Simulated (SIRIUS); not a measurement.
# Energy of Zr along an even scaling of the cell

System: Zr (2 atoms in the cell).
Method: Kohn-Sham DFT of a periodic cell, PBE, dojo-sr-pbe-0.4.1-standard, no spin polarisation (SIRIUS 7.10.0).

The 7 runs differ only in the geometry, by an even scaling of the cell at fixed fractional positions. The structure derives from an entry of the Crystallography Open Database.

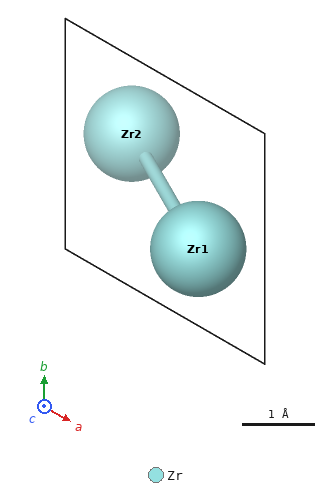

Figure 1. The structure of run 4 (ball-and-stick view of the cell of the calculation, along the c axis; atoms are numbered from 1 in the order of the input).

## Input of run 4
```
{
  "control": {
    "processing_unit": "cpu",
    "verbosity": 2,
    "num_bands_to_print": 20,
    "print_forces": true,
    "print_stress": true
  },
  "parameters": {
    "electronic_structure_method": "pseudopotential",
    "xc_functionals": ["XC_GGA_X_PBE", "XC_GGA_C_PBE"],
    "gk_cutoff": 8.2,
    "pw_cutoff": 16.4,
    "ngridk": [9, 9, 5],
    "shiftk": [0, 0, 0],
    "smearing": "fermi_dirac",
    "smearing_width": 0.0018374661,
    "num_bands": 20,
    "num_mag_dims": 0,
    "num_dft_iter": 100,
    "energy_tol": 1e-08,
    "density_tol": 1e-06
  },
  "iterative_solver": {
    "type": "davidson",
    "min_tolerance": 1e-10
  },
  "mixer": {
    "type": "anderson",
    "beta": 0.7,
    "max_history": 8
  },
  "settings": {
    "tol_ne": 1e-10
  },
  "unit_cell": {
    "lattice_vectors": [
      [1.0, 0.0, 0.0],
      [-0.5, 0.866025403775, 0.0],
      [0.0, 0.0, 1.592512376238]
    ],
    "lattice_vectors_scale": 6.1075948348,
    "atom_coordinate_units": "lattice",
    "atom_types": ["Zr"],
    "atom_files": {
      "Zr": "Zr.json"
    },
    "atoms": {
      "Zr": [
        [0.6666666667, 0.3333333333, 0.75],
        [0.3333333333, 0.6666666667, 0.25]
      ]
    }
  }
}
```

Command:
```bash
upf_to_json Zr.upf
OMP_NUM_THREADS=1 sirius.scf --input=sirius.json --output=out.json --task=0
```

Lattice vectors (Å) and fractional positions of run 4:
```
   3.232000    0.000000    0.000000
  -1.616000    2.798994    0.000000
   0.000000    0.000000    5.147000
Zr  0.666667  0.333333  0.750000
Zr  0.333333  0.666667  0.250000
```

Run 3 has the same physical settings and fractional positions; its lattice vectors (Å) are:
```
   3.210308    0.000000    0.000000
  -1.605154    2.780208    0.000000
   0.000000    0.000000    5.112455
```

## Results, with one run withheld

| run | volume per atom (Å³) | free energy per atom, from the lowest run given (meV) | pressure (GPa) |
| --- | --- | --- | --- |
| 1 | 21.884 | 32.71 | 7.17 |
| 2 | 22.350 | 15.35 | 4.79 |
| 3 | 22.815 | ? | ? |
| 4 | 23.281 | 0.00 | 0.59 |
| 5 | 23.746 | 0.99 | −1.26 |
| 6 | 24.212 | 7.12 | −2.96 |
| 7 | 24.678 | 18.00 | −4.52 |

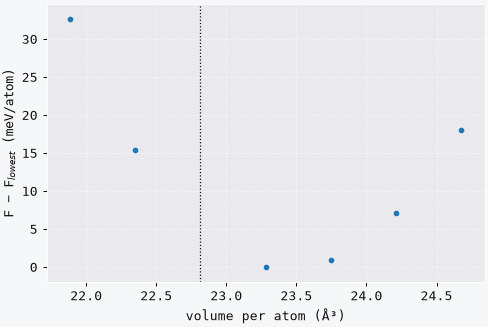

Figure 2. Free energy per atom of the runs given; the dotted line marks run 3.

What should run 3 give?

A cubic polynomial in V^(−2/3) (the Birch–Murnaghan form), fitted to the 6 runs given, misses them by at most 0.01 meV per atom. With x = V^(−2/3) − 0.12250 Å⁻², it reads F = −0.1278 + 755.95 x + 1.0379e+06 x² − 3.316e+06 x³ (meV per atom). At run 3 it gives 4.64 meV per atom, and the run itself gives 4.62. The slope of the fit gives a pressure −dF/dV of 2.61 GPa there, and the run prints 2.60 GPa. The fit has its minimum at 23.428 Å³ per atom, where V d²F/dV² gives 94.4 GPa. Cell shape and fractional positions are held, so this is the stiffness under even scaling; the relaxed bulk modulus wasn't computed.

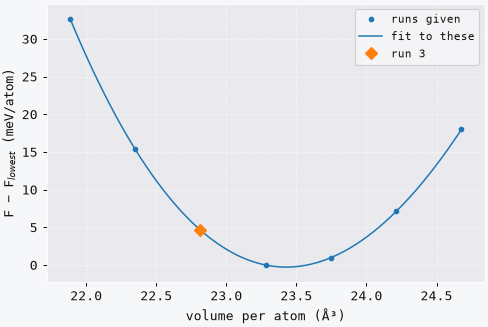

Figure 3. The fit and the withheld run.

## Some lines of the output (run 3)
```
[...]
[find] Efermi                         :       0.53169968
[find] Total energy                   :    -101.24119158 (Ha),    -202.48238315 (Ry)
[find] Free energy (E-TS)             :    -101.24180433 (Ha),    -202.48360867 (Ry)
[find] Efermi                         :       0.53170087
[find] Total energy                   :    -101.24119157 (Ha),    -202.48238315 (Ry)
[find] Free energy (E-TS)             :    -101.24180435 (Ha),    -202.48360870 (Ry)
[find] Efermi                         :       0.53169885
[find] Total energy                   :    -101.24119158 (Ha),    -202.48238316 (Ry)
[find] Efermi                         :       0.53169928
[find] Efermi                         :       0.53169903
[find] Efermi                         :       0.53169891
[find] Efermi                         :       0.53169892
[find] Efermi                         :       0.53169889
[find] Efermi                         :       0.53169888
```

Run times: 7 timed runs behind this (PBE single point; inputs of 2 atoms) needed 37 to 42 s of wall time each (median 42 s), on one thread of Arm Neoverse V2. The hosts were shared, so the times are rough.
